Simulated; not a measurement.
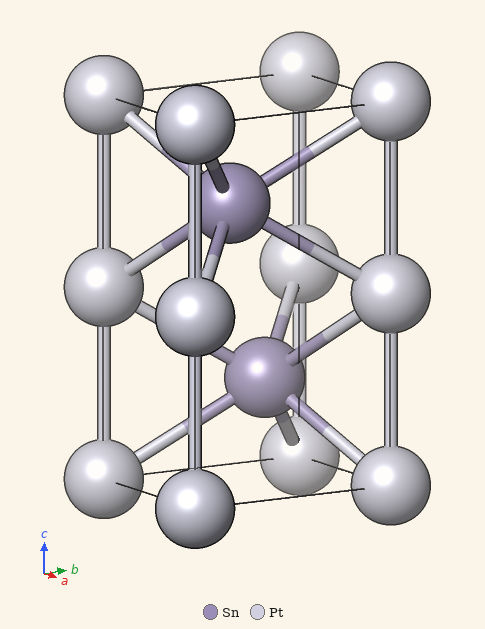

Crystal structure, ball-and-stick style, seen slightly off an axis. The outline marks the conventional unit cell.

SnPt, nickel arsenide (NiAs) type, space group P6_3/mmc (No. 194), a = 4.185 Å, b = 4.185 Å, c = 5.510 Å, α = 90.00°, β = 90.00°, γ = 120.00°. Origin of the cell: a structure as deposited in the Crystallography Open Database. Earlier steps of the study may have refined or changed the cell and positions. The program was used for an electronic-structure calculation on it.

This one geometry was computed with an electronic-structure code (DFT, plane waves, PAW) at four levels of theory: LDA, PBE, PBE with spin-orbit coupling and r2SCAN.

Which level gives the highest pressure at this volume, and what does that say about its equilibrium volume?

Highest: PBE (0.0 GPa) and PBE with spin-orbit coupling (-0.4 GPa), which points to the largest equilibrium volume. Lowest, with the smallest volume: LDA (-8.5 GPa). Levels within 0.5 GPa of each other can't be told apart.

How does the band gap change with the level of theory?

All levels give a metal.

Collect the results in a table.

| level | cutoff (eV) | k-mesh of the run's cell | gap (eV) | pressure (GPa) |
| --- | --- | --- | --- | --- |
| LDA | 420 | 12×12×8 | metal | -8.5 |
| PBE | 420 | 12×12×8 | metal | 0.0 |
| PBE with spin-orbit coupling | 420 | 12×12×8 | metal | -0.4 |
| r2SCAN | 500 | 12×12×8 | metal | -3.9 |

Gaps are taken on the k-mesh or band path of each run.

Wall time of the runs with 4 atoms in the input: PBE single point, 89 s; LDA single point, 91 s; r2SCAN single point, 2.8 min; PBE single point with spin-orbit coupling, 5.4 min. They ran on one thread (processor not recorded). The times give a sense of scale, and aren't a controlled comparison. The program was a development build.
